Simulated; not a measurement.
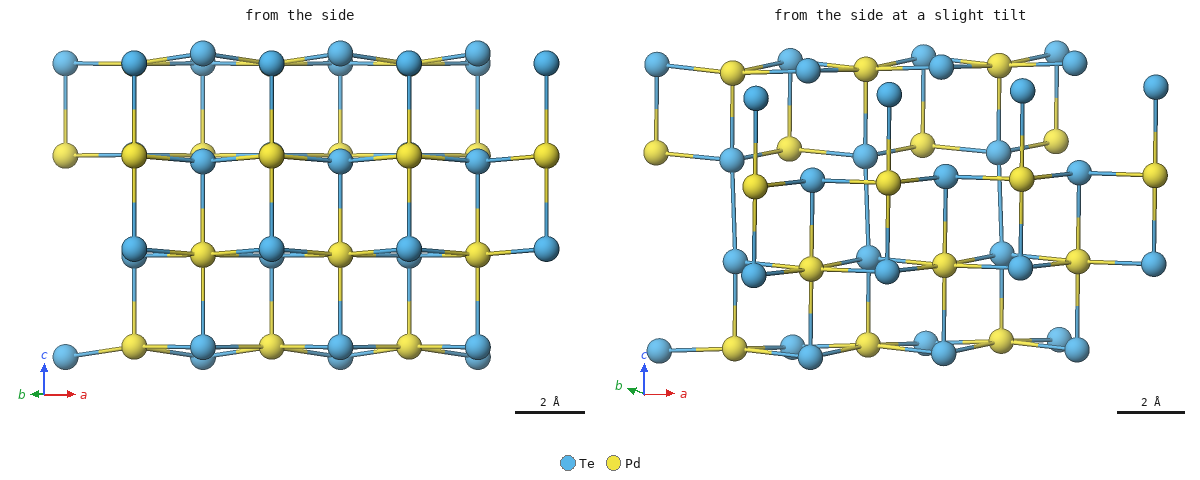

A ball-and-stick picture of a periodic slab, seen from the side and from the side at a slight tilt. The surface normal points up in side views; the vacuum is left out. 3×1 cells are drawn in the plane, with atoms at the edges repeated.

The cell holds 8 Te, 4 Pd. The slab was cut from bulk Te2Pd (P-3m1).

> How far does the slab extend along the normal?

About 9 Å from the lowest to the highest atom.

> Count the planes and say what each contains, starting at the top.

Four planes: Te2Pd / Te2Pd / Te2Pd / Te2Pd.

> Which (hkl) is this?

(0 1 1).

The numbers come from DFT PBEsol, scalar-relativistic, plane waves, PAW, using a basis cut at 420 eV, a 9×6×1 sampling of the Brillouin zone, Gaussian smearing of 0.1 eV, no spin polarisation.

> Estimate the work function for the two faces.

5.13 eV on both faces.

Its origin is a structure based on an entry of the Crystallography Open Database, from which, or from its relaxed cell, a slab was cut. The atoms were relaxed in a fixed cell with DFT PBEsol, scalar-relativistic, plane waves, PAW.

Timing: the PBEsol relaxation behind this (12 atoms in its input) took 20 min of wall time on one thread (processor not recorded). Command: `dft run input.yaml --threads 1 --pin off --max-ram 3072MiB --backend cpu --events-out ev --progress --plain --runs-dir out`. The program was a development build.
